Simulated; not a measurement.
System: BN, space group P6_3/mmc (No. 194).

Starting cell:
```yaml
crystal:
  lattice:
    - [-2.50399, 0.00000, 0.00000]
    - [-1.25200, -2.16852, 0.00000]
    - [0.00000, 0.00000, 13.32240]
  atoms:
    - { symbol: B, position: [0.33333, 0.33333, 0.87500] }
    - { symbol: B, position: [0.33333, 0.33333, 0.37500] }
    - { symbol: B, position: [0.66667, 0.66667, 0.12500] }
    - { symbol: B, position: [0.66667, 0.66667, 0.62500] }
    - { symbol: N, position: [0.33333, 0.33333, 0.12500] }
    - { symbol: N, position: [0.33333, 0.33333, 0.62500] }
    - { symbol: N, position: [0.66667, 0.66667, 0.87500] }
    - { symbol: N, position: [0.66667, 0.66667, 0.37500] }
```

Calculation: rigid slide of a crystal across a plane by tilting cell vector c, one fault a cell, unrelaxed, by plane-wave density functional theory with PAW datasets, free energies less that of the undisturbed cell; scalar-relativistic. Level: PBE with D3(BJ), no spin polarisation.

wave cutoff 420 eV; k mesh 10×10×2; occupations Gaussian; smearing width 0.05 eV; k shift (0, 0, 0) (mesh steps); start as given; height of the cut 0 (fraction of cell vector c); slip vector (1, 1) (multiples of cell vectors a and b).

What does the calculation give for the fault energy and shear traction against slip? The slip takes the values 0.0000, 0.0833, 0.1667, 0.2500, 0.3333, 0.4167, 0.5000, 0.5833, 0.6667, 0.7500, 0.8333, 0.9167.

The highest fault energy among the points, the barrier to rigid slip along this vector, is 84.5 mJ/m² at slip 0.333; a local minimum of 10.5 mJ/m² at slip 0.667 marks a metastable stacking fault. The shear traction goes from 0.00 GPa at slip 0.0000 to −0.27 GPa at 0.9167, not monotonically, with a high of 0.94 GPa at 0.1667 and a low of −0.82 GPa at 0.5000. The spacing at cut is 3.33 Å.

```
slip (fraction of the slip vector)  fault energy (mJ/m²)  shear traction (GPa)
                            0.0000                   0.0                  0.00
                            0.0833                   9.6                  0.56
                            0.1667                  38.1                  0.94
                            0.2500                  70.5                  0.73
                            0.3333                  84.5                  0.00
                            0.4167                  70.9                 -0.68
                            0.5000                  41.8                 -0.82
                            0.5833                  17.6                 -0.44
                            0.6667                  10.5                  0.00
                            0.7500                  13.8                  0.10
                            0.8333                  13.9                 -0.12
                            0.9167                   5.8                 -0.27
```

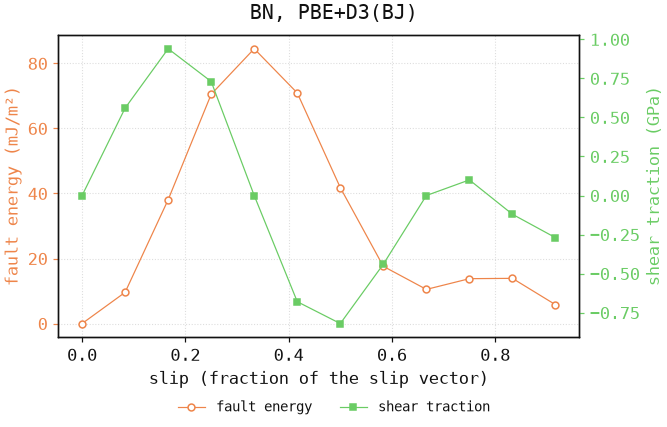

Caveats: reference crystal is not relaxed.

Time and hardware: 12 of the runs behind this (PBE+D3(BJ) single point; inputs of 8 atoms) took 1.1 to 2.4 s of wall time each (median 1.8 s), on 2 threads of Intel Xeon Platinum 8488C (Sapphire Rapids). Launch command: `dft run input.yaml --threads 2 --pin off --max-ram 5120MiB --backend cpu --events-out ev --progress --plain --runs-dir out`. The hosts were shared, and the program was a development build.
